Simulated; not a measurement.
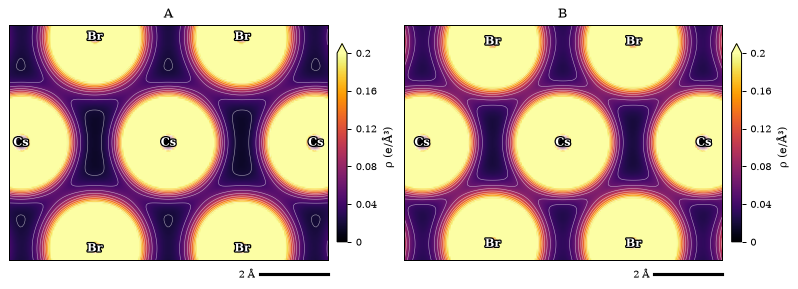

CsBr. The valence pseudo-density of two cells that differ in size, on the (110) plane of each (indices in the axes of the calculation cell), at one length scale and on one colour scale: A has 42.4 Å³ an atom and B 37.0.

Space group P4/mmm.

Theory: DFT r2SCAN, scalar-relativistic, plane waves, PAW.

In a PAW calculation such maps are meaningful between the atoms, not at the nuclei.

The larger cell:

```
CELL_PARAMETERS angstrom
4.41458 0.00000 0.00000
0.00000 4.41458 0.00000
0.00000 0.00000 4.35029
ATOMIC_POSITIONS crystal
Cs 0.00000 0.00000 0.00000
Br 0.50000 0.50000 0.50000
```

The smaller cell: a = 4.222 Å, b = 4.222 Å, c = 4.157 Å, α = 90.00°, β = 90.00°, γ = 90.00°.

Question: What changes from the larger cell to the smaller?

Answer: From the larger cell to the smaller, the shortest Cs–Br contact goes from 3.80 to 3.64 Å, and the density at its midpoint from 0.05 to 0.07 e/Å³; the pressure goes from −0.6 to 1.7 GPa; the Kohn–Sham gap goes from 4.9 eV to 5.3 eV.

Run times: of two timed runs behind this (r2SCAN single point; inputs of 2 atoms), the shorter needed 3.8 s of wall time and the longer 6.9 s, on one thread of virtual AMD Turin (Zen 5). The hosts were shared with other jobs. The program was a development build.
